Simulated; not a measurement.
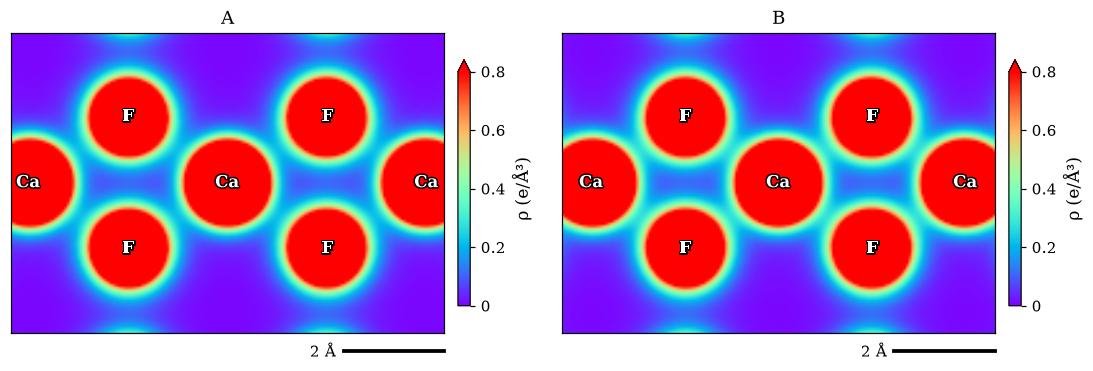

CaF₂. The valence charge density (pseudo) of two cells that differ in size and shape, on the (101̄) plane of each (indices in the axes of the calculation cell), at one length scale and on one colour scale; one has 12.0 and the other 13.5 Å³ an atom.

Method: DFT PBE, scalar-relativistic, plane waves, PAW.

Core electrons are frozen (PAW), and the valence fields are smoothed inside the atomic spheres.

The larger cell:

```
Ca F
1.0
     0.00000    2.62200    2.94975
     2.62200    0.00000    2.94975
     2.62200    2.62200    0.00000
Ca F
1 2
Direct
  0.00000 0.00000 0.00000
  0.25000 0.25000 0.25000
  0.75000 0.75000 0.75000
```

The smaller cell: a = 3.708 Å, b = 3.708 Å, c = 3.708 Å, α = 60.00°, β = 60.00°, γ = 60.00°.

**Which panel shows the smaller cell, and what does the compression change?**

Panel B is the smaller cell, by 11 % in volume. From the larger cell to the smaller, the shortest Ca–F contact goes from 2.37 to 2.27 Å, and the density at its midpoint from 0.22 to 0.28 e/Å³; the pressure goes from 2.6 to 16 GPa; the Kohn–Sham gap goes from 6.7 eV to 8.1 eV.

Of two timed runs behind this (PBE single point; inputs of 3 atoms), the shorter took 0.77 s of wall time and the longer 1.3 s, on one thread of Intel Xeon 6975P-C (Granite Rapids). Launch command: `dft run input.yaml --threads 1 --pin off --max-ram 2560MiB --backend cpu --events-out ev --progress --plain --runs-dir out`. The hosts were shared, and the program was a development build.
